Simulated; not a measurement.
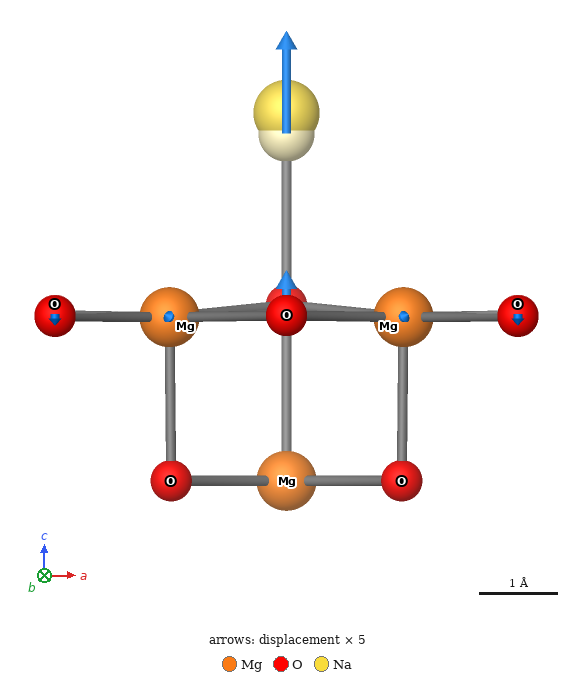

This is a constrained relaxation of a slab of composition NaMg16O16 (cut from the Fm-3m phase). The starting structure is drawn faded, the final one solid; blue arrows show the displacements, magnified 5 times.

The picture is a ball-and-stick view of the atoms within 5.0 Å of the atom that moves most (axes of the cell of the calculation, outlined in the plane, without the vacuum (origin shifted)), seen along the b axis.

Case: Na put at a top O site. The slab is the (1 0 0) face of MgO with Na on it. 16 atoms are held fixed.

Computed with DFT PBE+D3(BJ), scalar-relativistic, plane waves, PAW. (plane-wave cutoff 420 eV; k-point mesh 5 × 5 × 1; occupations gaussian; smearing width 0.05 eV; collinear spin; dipole correction; atoms relaxed in a fixed cell; force threshold 0.03 eV/Å; at most 70 steps)

**Which element moves most?**

Sodium: up to 0.26 Å, against 0.11 Å for oxygen.

**What did the optimiser do to the structure, and how much energy did it gain?**

The atom that moves furthest is the Na atom (0.26 Å along the normal (+c)). Largest moves by element: Na 0.26 Å, O 0.11 Å, Mg 0.02 Å. The cell stays as it was. Near-neighbour distances that change, for instance: Na–O 2.320 → 2.471 Å, Mg–O 2.141 → 2.257 Å, Mg–O 2.104 → 2.132 Å, Mg–O 2.104 → 2.081 Å. Among the angles between lasting bonds that change: Mg–O–Mg 177.3° → 171.7°, Mg–O–Mg 88.6° → 85.8°, Mg–O–Na 91.4° → 94.2°. After 4 accepted moves (5 points after the start) the energy has fallen by 0.115 eV per cell of the calculation. Largest force component: 0.51 eV/Å at the start, 0.0033 eV/Å at the end. 1 step only repeated the SCF at the same geometry. The program noted that the starting moments weren't kept. Cost: 10 min on 4 threads of Intel(R) Xeon(R) Processor @ 2.50GHz (Skylake/Cascade Lake), on a shared host, peak memory 3.4 GiB.

Limits of the set-up: the periodic images lie only 6.0 Å apart, so the values are limited by the cell's size.
